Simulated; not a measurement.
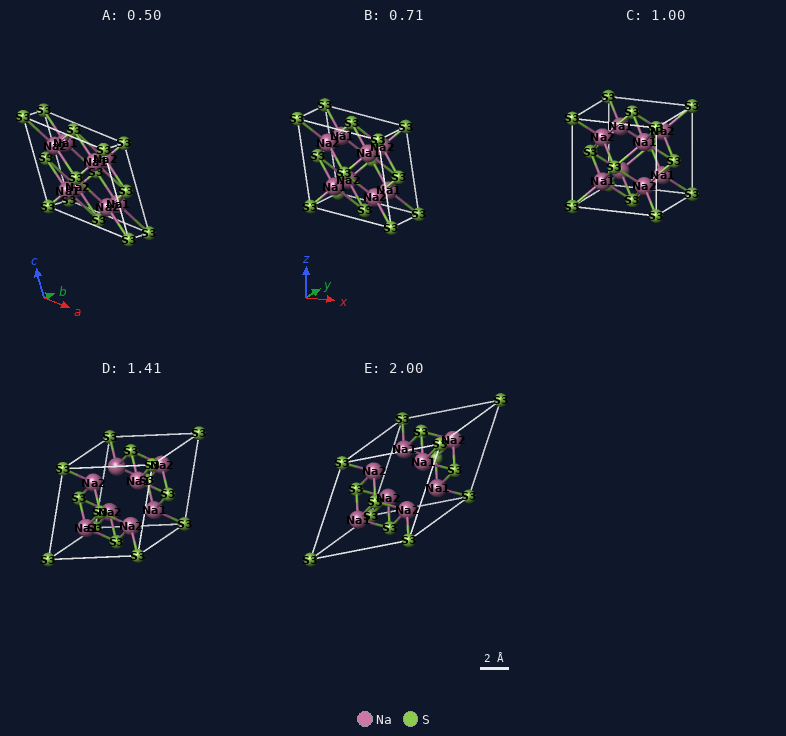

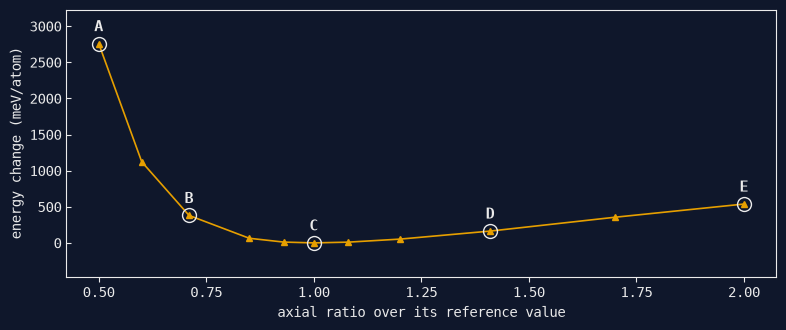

A scan of solid Na$_{2}$S (Fm-3m): the ratio of the cell's length along [111] to its lengths across, counted as 1 for the reference, is changed at fixed volume (a trigonal path), with the atoms kept at their fractional coordinates. x, y and z are the Cartesian axes of the input. The lettered frames are marked on the plot. The picture is a ball-and-stick view of the conventional cell (4 times the calculation's cell), seen slightly off an axis. Lengths and directions refer to the drawn axes.

All numbers below come from an electronic-structure code, DFT PBEsol, scalar-relativistic, plane waves, PAW. (plane-wave cutoff 420 eV; k-point mesh 8 × 8 × 8; occupations gaussian; smearing width 0.05 eV; no spin polarisation). Energies (free energies at the smearing named) are counted from the cell as listed in its source, which wasn't relaxed.

**Describe the profile.**

The lowest computed point lies at the relative ratio 1.00 (0 meV/atom). The distortion takes the space group from Fm-3m to R-3m. At the relative ratio 2.00 the cell of the drawing goes a 6.526 → 7.325 Å, b 6.526 → 7.325 Å, c 6.526 → 7.325 Å, α 90.0° → 60.0°, β 90.0° → 60.0°, γ 90.0° → 60.0°. The band gap on the mesh, 2.39 eV in the reference, closes at 1.70, 2.00.

The computed points:

```csv
axial ratio over its reference value,energy change (meV/atom)
0.50,2759
0.60,1122
0.71,380
0.85,64
0.93,11
1.00,0
1.08,10
1.20,52
1.41,164
1.70,355
2.00,538
```

Cost: 11 of the runs behind this (PBEsol single point; inputs of 3 atoms) needed 2.1 to 3.6 s of wall time each (median 3.1 s), on one thread of Arm Neoverse V2. Launch command: `dft run input.yaml --threads 1 --pin off --max-ram 2560MiB --backend cpu --events-out ev --progress --plain --runs-dir out`. The hosts were shared, so the times are rough. The program was a development build.
